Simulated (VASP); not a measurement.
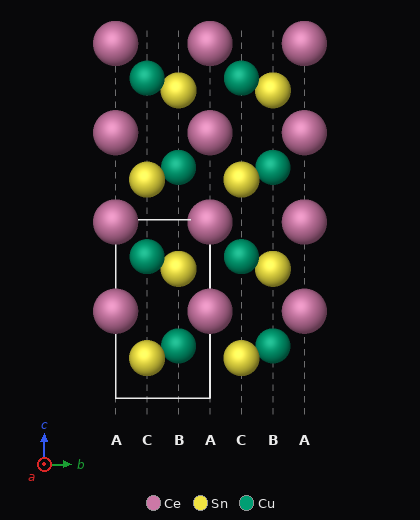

The picture looks along a close-packed row of the hexagonal mesh; c points upwards. The dashed lines mark the three columns A (0, 0), B (1/3, 2/3) and C (2/3, 1/3). The sequence starts with the first layer at or above the cell's origin.

System CeCuSn; source of the atomic positions: the geometry relaxed with VASP Kohn-Sham DFT of a periodic cell, PBE, VASP PAW PBE potentials, recommended, release 54 (VASP 6.6.1).

Give the sequence of layers in one repeat, with element and column.

Answer. Sn(C) – Cu(B) – Ce(A) – Sn(B) – Cu(C) – Ce(A) (six layers in 7.58 Å).

Heights of the layers:

```tsv
layer	atoms (column)	height (Å)	to next (Å)
1	Sn(C)	1.71	0.52
2	Cu(B)	2.23	1.47
3	Ce(A)	3.70	1.80
4	Sn(B)	5.50	0.52
5	Cu(C)	6.01	1.47
6	Ce(A)	7.49	1.80
```

Run time: the PBE cell relaxation behind this (6 atoms in its input) needed 34 min on one MPI rank of AMD EPYC 9R45 (Zen 5). Launch command: `mpirun -np 1 vasp_std > vasp.out`. The host was shared with other jobs.
